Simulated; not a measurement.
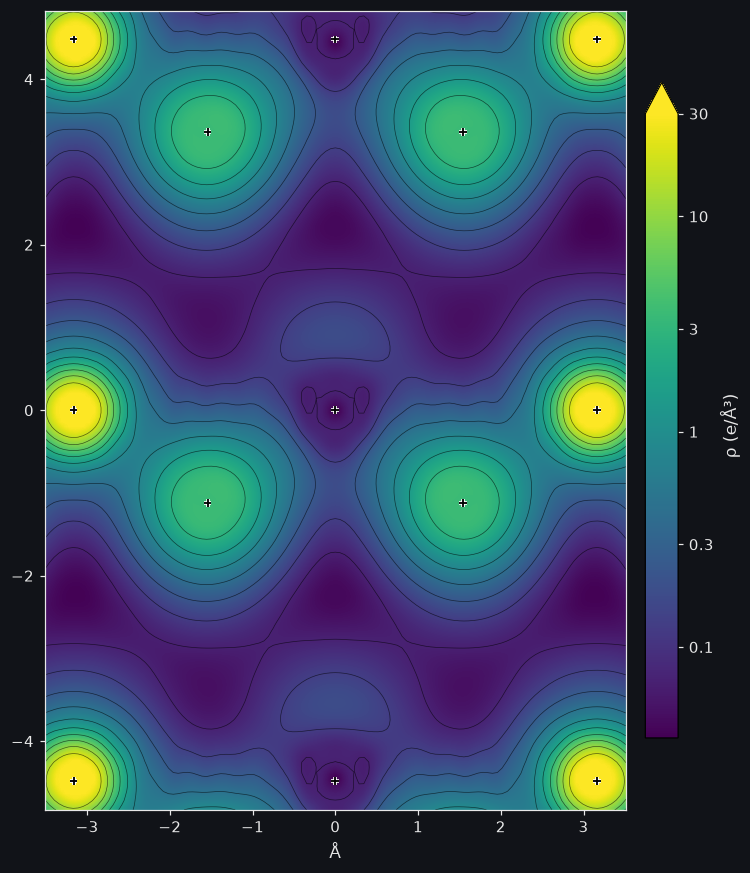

The valence pseudo-density on a plane through atoms (crosses mark nuclei in the plane).

These are results of DFT PBE, scalar-relativistic, plane waves, PAW, not measurements.

Candidates:
A. C (slab), a = 2.47 Å, b = 2.47 Å, c = 23.80 Å, α = 90.00°, β = 90.00°, γ = 120.00°. 
B. AlGaN$_{2}$, a = 6.32 Å, b = 6.32 Å, c = 6.32 Å, α = 90.22°, β = 119.87°, γ = 119.87°. Space group P-4m2; a cell that goes back to a database of computed crystals (as listed there, or changed since), not necessarily the ambient phase.
C. Al$_{3}$Ga$_{4}$SiN$_{8}$ (cell charge +1, with a compensating background) (cell with a defect), a = 6.32 Å, b = 6.32 Å, c = 6.32 Å, α = 90.22°, β = 119.87°, γ = 119.87°. 

Which candidate gave the map?

Candidate B: AlGaN$_{2}$ on the (011) plane of the calculation cell, which holds Al, Ga and N. Al–N (1.91 Å): ρ is about 0.67 e/Å³ halfway. Ga–N (1.97 Å): the density is about 0.71 e/Å³ at the midpoint.

Wall-clock times: PBE single point (16 atoms), 3.3 s; PBE cell relaxation (2 atoms), 5.1 s; PBE relaxation (16 atoms), 12 s. They ran on 4 threads of Arm Neoverse V1. This isn't a like-for-like benchmark. The hosts were shared, and the program was a development build.
